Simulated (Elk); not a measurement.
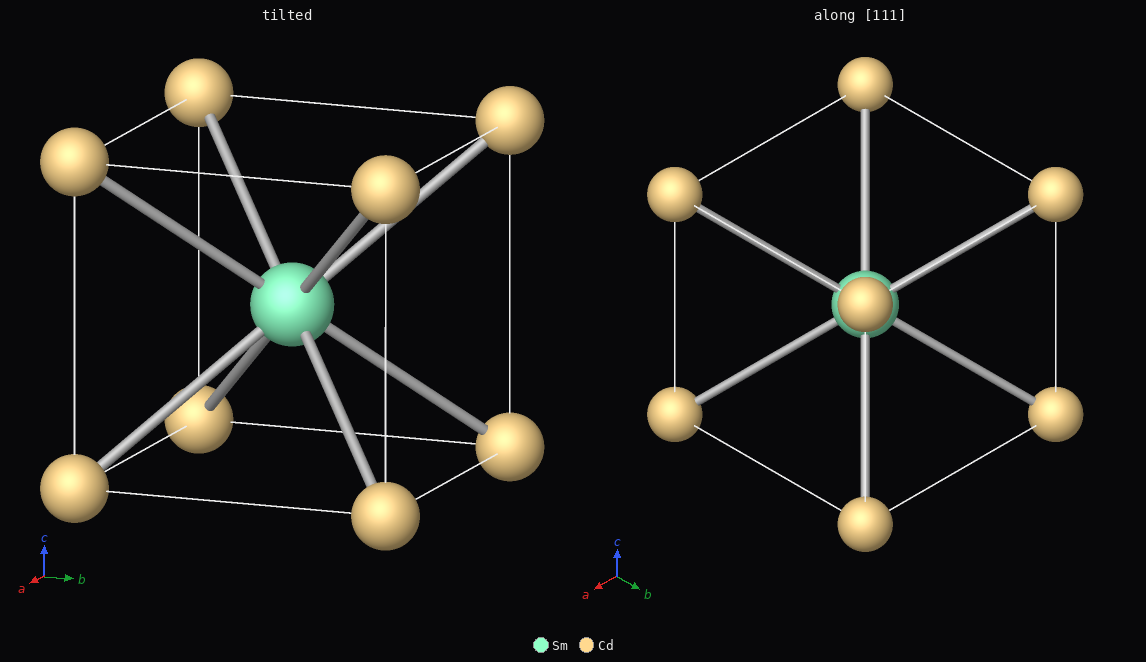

An orthographic ball-and-stick view of the structure, slightly off an axis and along [111]. One conventional unit cell is framed, with atoms on its boundary repeated. Cell: a = 3.799 Å, b = 3.799 Å, c = 3.799 Å, α = 90.00°, β = 90.00°, γ = 90.00°.

The solid is SmCd. Space group Pm-3m (No. 221), lattice primitive cubic. The structure type is caesium chloride (CsCl, B2) type. Cell content 1 Sm, 1 Cd; Z = 1. Each Sm is bonded to eight Cd in a cubic arrangement at about 3.3 Å. Each Cd has eight Sm in a cubic arrangement at about 3.3 Å. The bonds build a three-dimensional framework.

The starting point was a structure listed in the Materials Project. Earlier steps of the study may have refined or changed the cell and positions. It went into a calculation with Elk.

Timing: the Elk run behind this (2 atoms in its input) took 1.9 min of wall time on one thread (processor not recorded).
